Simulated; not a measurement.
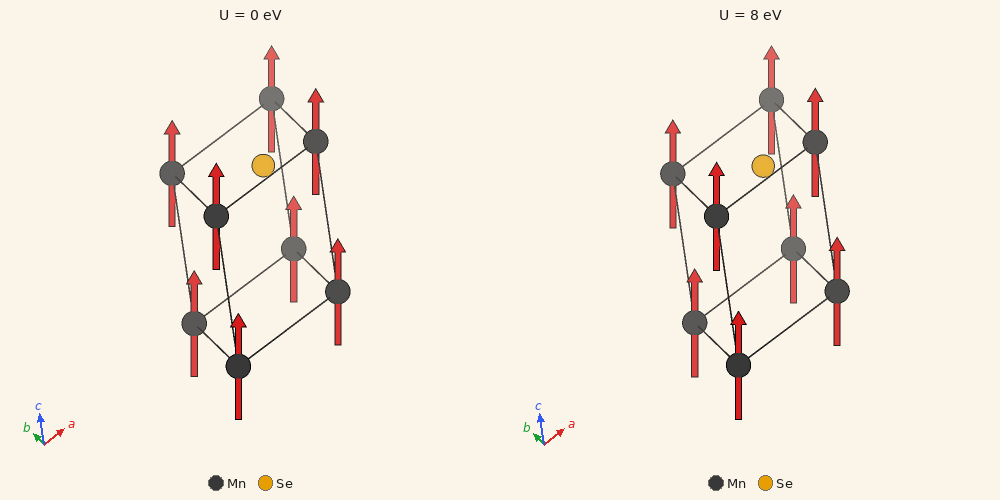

MnSe, zinc blende type, space group F-43m (No. 216), a = 5.820 Å, b = 5.820 Å, c = 5.820 Å, α = 90.00°, β = 90.00°, γ = 90.00°. The run's cell of 2 atoms at the smallest and the largest U, with site moments above 0.25 μB as arrows (red up, blue down). The cell is a structure as deposited in the Crystallography Open Database.

One fixed geometry was run with a growing Hubbard U on Mn d. Alike in all runs: unnamed code; functional PBEsol; potentials all-electron LAPW, scalar-relativistic; cutoff 285 eV; basis error allowed 0.001 eV/atom; k mesh 8 × 8 × 8 on the run's cell of 2 atoms; occupations fermi-dirac, width 0.05 eV; collinear spin, ferromagnetic start; no spin-orbit coupling.

```tsv
U (eV)	gap (eV)	mean size of the moment on Mn (μB)	pressure (GPa)
0	metal	4.35	-0.3
2	?	?	?
4	0.71	4.58	3.8
6	0.84	4.64	5.1
8	0.94	4.68	6.2
```

Question: Fill in the row that is left out.

Answer: At U = 2 eV the run gave a gap of 0.46 eV, 4.51 μB on Mn and a pressure of 2.3 GPa. A straight line between the neighbouring rows gives 4.47 μB, which is close.

Question: Where does the gap open?

Answer: Between U = 0 and 2 eV; it reaches 0.94 eV at U = 8 eV.

Total energies at different U can't be compared. Each run keeps the state that it reached from its start, which need not be the lowest. Gaps are the least found on the k-mesh, which can miss the band edges.

Caveat: only a ferromagnetic start was run, and an antiferromagnetic order may lie lower in energy; U is the effective U less J, on atomic orbitals that reach past the spheres; a cell with one magnetic atom can't hold antiferromagnetic order, which such compounds often take.

Time and hardware: 5 timed runs behind this (inputs of 2 atoms) took 18 to 20 s of wall time each (median 20 s), on 2 threads of Arm Neoverse V2. Launch command: `dft run input.yaml --threads 2 --pin off --max-ram 6144MiB --backend cpu --events-out ev --progress --plain --runs-dir out`. The hosts were shared, so the times are rough. The program was a development build.
